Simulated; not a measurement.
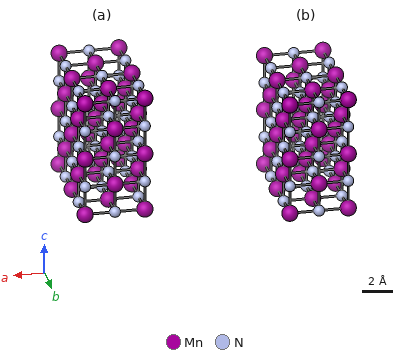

The structure of a crystal of MnN (set up in Fm-3m) (coarse preliminary run) before (left) and after (right) a relaxation, at one scale.

The picture is a ball-and-stick view of the conventional cell (4 times the calculation's cell), repeated 1 × 2 × 2 with one cell outlined, seen from a free direction. Lengths and directions refer to the drawn axes.

Theory: DFT PBEsol, scalar-relativistic, plane waves, PAW.

Input
```yaml
crystal:
  lattice:
    - [0.0, 2.068693, 2.068693]
    - [2.068693, 0.0, 2.068693]
    - [2.068693, 2.068693, 0.0]
  atoms:
    - { symbol: Mn, position: [0.0, 0.0, 0.0], spin: 2.92 }
    - { symbol: "N", position: [0.5, 0.5, 0.5] }
basis:
  ecutwfc: 420
kpoints:
  mp_grid: { grid: [8, 8, 8] }
hamiltonian:
  xc: pbesol
scf:
  occupations: { method: gaussian, width: 0.1 }
output:
  forces: true
  stress: true
  eigenvalues: true
  populations: true
magnetization:
  spin_polarized: true
relax:
  adjacent_minimum: "off"
  f_tol: 0.05
  max_steps: 80
  cell: { stress_tol: 0.5 }
```

Describe what moved and what it gained.

Answer. The atoms keep their places relative to the cell (all moves are under 0.005 Å). Cell: a = b = c 4.137 → 4.043 Å (−2.3 %). Volume −6.7 %. Some distances before and after: Mn1–N2 2.069 → 2.021 Å. The space group stays Fm-3m (No. 225). Over 4 accepted moves (5 points after the start) the energy falls by 27.5 meV per atom. All forces vanish by symmetry, so only the cell relaxes. Pressure: −12.12 GPa at the start and −0.17 GPa at the end. The SCF was repeated once at an unchanged geometry on a basis and grid sized afresh for the cell, which shifted the energy by 1.5 meV per atom at most. The run took roughly 11 core-seconds on a shared host.
